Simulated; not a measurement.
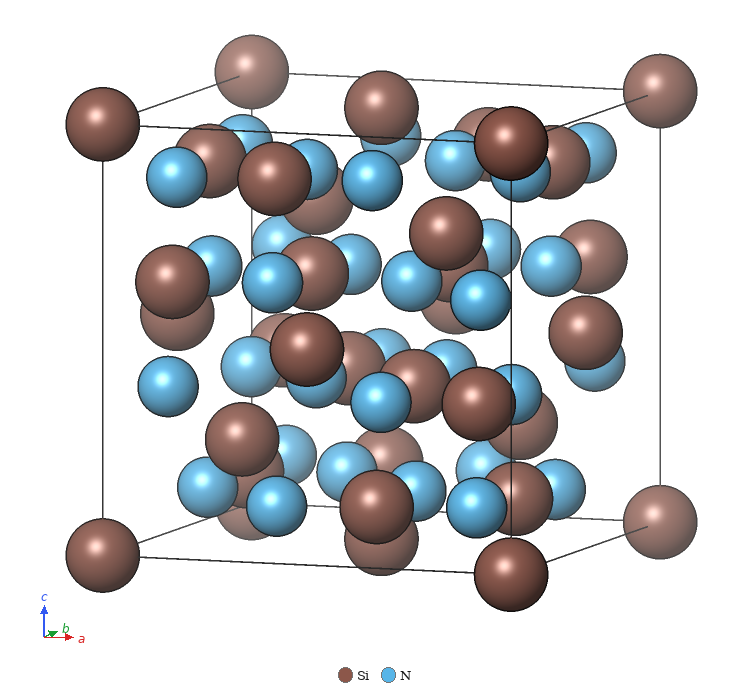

A spheres-only rendering, viewed slightly off an axis. The conventional unit cell is outlined; an atom on or near a face, edge or corner is repeated at each equivalent position.

Si₃N₄, space group Fd-3m (No. 227), a = 7.94 Å, b = 7.94 Å, c = 7.94 Å, α = 90.00°, β = 90.00°, γ = 90.00°.

Results below were computed with DFT PBE, scalar-relativistic, plane waves, PAW; the settings were a cutoff energy of 420 eV, k-points about 0.23 Å⁻¹ apart, Gaussian smearing of 0.02 eV, no spin polarisation.

> Is the electronic structure metallic or gapped?

An insulator at this level, with a gap of 3.12 eV on the k-mesh (the true edges may lie between mesh points, so the gap can be somewhat smaller).

Provenance: a structure listed in the Materials Project. The cell was then strained or its atoms displaced on purpose. The atoms were relaxed in a fixed cell with the program, DFT PBE, scalar-relativistic, plane waves, PAW.

At this level of theory the run's own cell isn't at rest (stretched, at -15 GPa), so its distances can differ from those at equilibrium, the more so the softer the solid.

Cost: the PBE relaxation behind this (14 atoms in its input) took 12 s on 4 threads of Intel Xeon at 2.5 GHz (Skylake/Cascade Lake), with a peak memory of 0.53 GiB. Command: `dft run input.yaml --threads 4 --pin off --max-ram 10240MiB --backend cpu --events-out ev --progress --plain --runs-dir out`. The host was shared with other jobs. The program was a development build.
